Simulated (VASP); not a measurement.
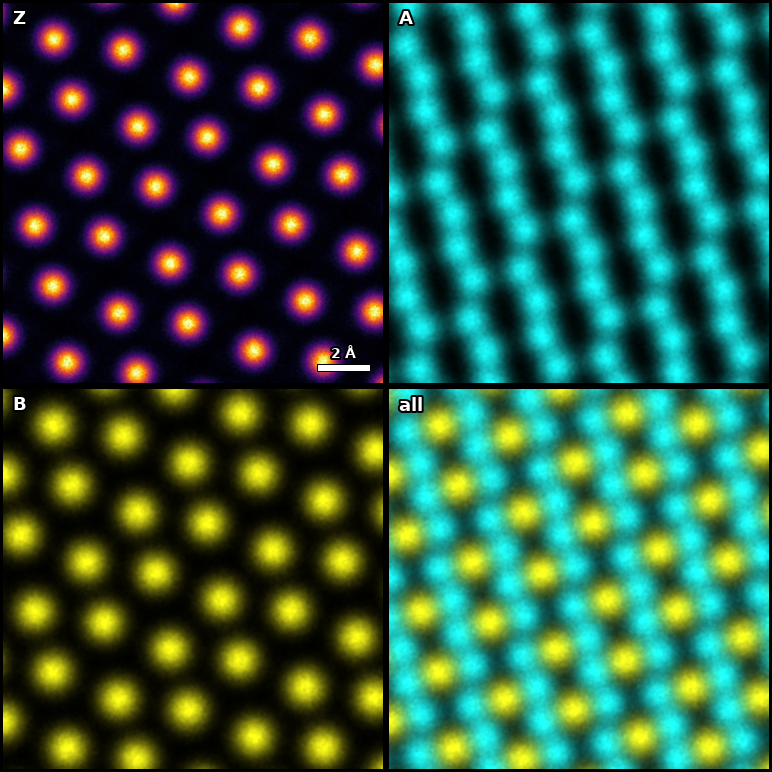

WO₂ (P2_1/c, No. 14) along [010]. Panel Z: Simulated incoherent Z contrast: every atom adds Z^1.7 spread by a probe of 0.94 Å full width; channelling and multiple scattering are left out. Shot noise was added. The other panels are simulated element maps (the number of atoms of one element along the beam, blurred by 1.2 Å, with counting noise; each on its own scale, no channelling); the last overlays them. Model: an entry of the Crystallography Open Database, as set up for an electronic-structure calculation.

```yaml
crystal:
  lattice:
    - [5.56347, 0.00000, 0.00000]
    - [0.00000, 4.89860, 0.00000]
    - [-2.87013, 0.00000, 4.88342]
  atoms:
    - { symbol: W, position: [0.76910, 0.49120, 0.28380] }
    - { symbol: W, position: [0.23090, 0.99120, 0.21620] }
    - { symbol: W, position: [0.23090, 0.50880, 0.71620] }
    - { symbol: W, position: [0.76910, 0.00880, 0.78380] }
    - { symbol: O, position: [0.60990, 0.19810, 0.40840] }
    - { symbol: O, position: [0.39010, 0.69810, 0.09160] }
    - { symbol: O, position: [0.39010, 0.80190, 0.59160] }
    - { symbol: O, position: [0.60990, 0.30190, 0.90840] }
    - { symbol: O, position: [0.88620, 0.72120, 0.62070] }
    - { symbol: O, position: [0.11380, 0.22120, 0.87930] }
    - { symbol: O, position: [0.11380, 0.27880, 0.37930] }
    - { symbol: O, position: [0.88620, 0.77880, 0.12070] }
```

**Which element does each lettered map show?**

A: O, B: W. The projected cell (5.56 × 5.58 Å, 119°) holds 12 columns: 8 of O and 4 of W. No column is shared by two of the mapped elements.

Time and hardware: the PBE single point behind this (12 atoms in its input) took 11 min of wall time on one MPI rank of Intel Xeon Platinum 8375C (Ice Lake). Launch command: `mpirun -np 1 vasp_std > vasp.out`. The host was shared, so the time is rough.
